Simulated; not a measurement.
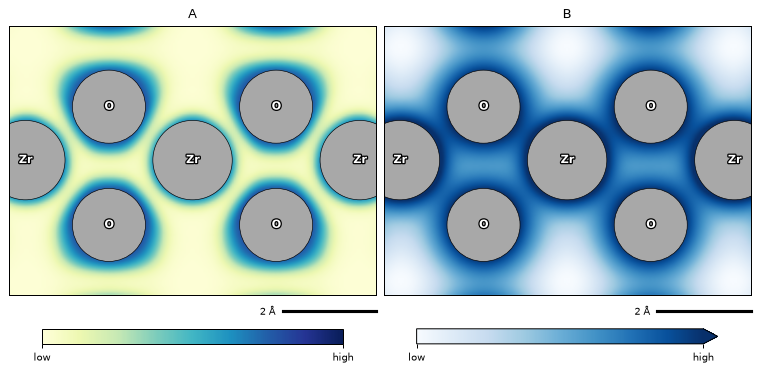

ZrO2: 2 fields on the (100) plane of the conventional cell, with unlabelled colour scales. Grey discs cover the atomic cores.

Space group I4mm; not relaxed (largest force 0.7 eV/Å); computed pressure about 8 GPa in this cell.

The calculation used DFT PBE, scalar-relativistic, plane waves, PAW.

**The panels show electron localisation function and valence pseudo-density in some order. Assign them.**

Panel A: electron localisation function. Panel B: valence pseudo-density. From the grid: Zr–O (2.13 Å): ρ at the midpoint is about 0.64 e/Å³; the ELF peaks at about 0.85 in the valence shell of O, 0.6 Å from its nucleus, and drops to about 0.20 between the two atoms; no shared electron pair shows on this line. Zr–O (2.27 Å): ρ is about 0.45 e/Å³ halfway; the ELF peaks at about 0.85 in the valence shell of O, 0.7 Å from its nucleus, and drops to about 0.15 between the two atoms: no localised pair shows between them.

The PBE single point behind this (3 atoms in its input) took 0.76 s (wall time) on 2 threads of AMD EPYC 9R45 (Zen 5), with a peak memory of 0.4 GiB. The host was shared, and the program was a development build.
